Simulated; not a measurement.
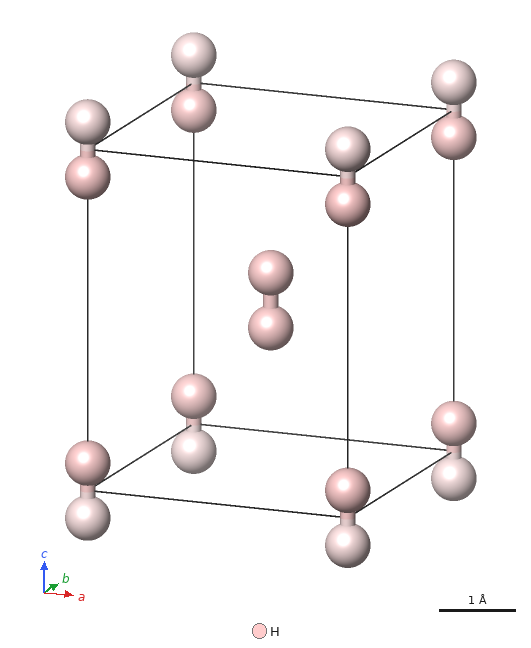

Shown here is a ball-and-stick view of the crystal, taken slightly off an axis. One conventional unit cell is framed, with atoms on its boundary repeated. Periodic images bonded to atoms of the box are shown as well, in fainter colours.

H, space group I4/mmm (No. 139), a = 3.71 Å, b = 3.71 Å, c = 4.66 Å, α = 90.00°, β = 90.00°, γ = 90.00°.

Setup: DFT PBE, scalar-relativistic, plane waves, PAW; an energy cutoff of 420 eV, k-point mesh 6×6×6, Gaussian smearing of 0.02 eV, no spin polarisation.

Q: Is it conducting or gapped at this level?

A: An insulator at this level, with a gap of 9.32 eV on the k-mesh (the true edges may lie between mesh points, so the gap can be somewhat smaller).

Its origin is a structure listed in the Materials Project. Later steps of the study changed the cell or its atoms. The atoms were relaxed in a fixed cell with DFT PBE, scalar-relativistic, plane waves, PAW.

Run time: the PBE relaxation behind this (4 atoms in its input) took 1.4 s of wall time on one thread (processor not recorded). Launch command: `dft run input.yaml --threads 1 --pin off --max-ram 1331MiB --backend cpu --events-out ev --progress --plain --runs-dir out`. The program was a development build.
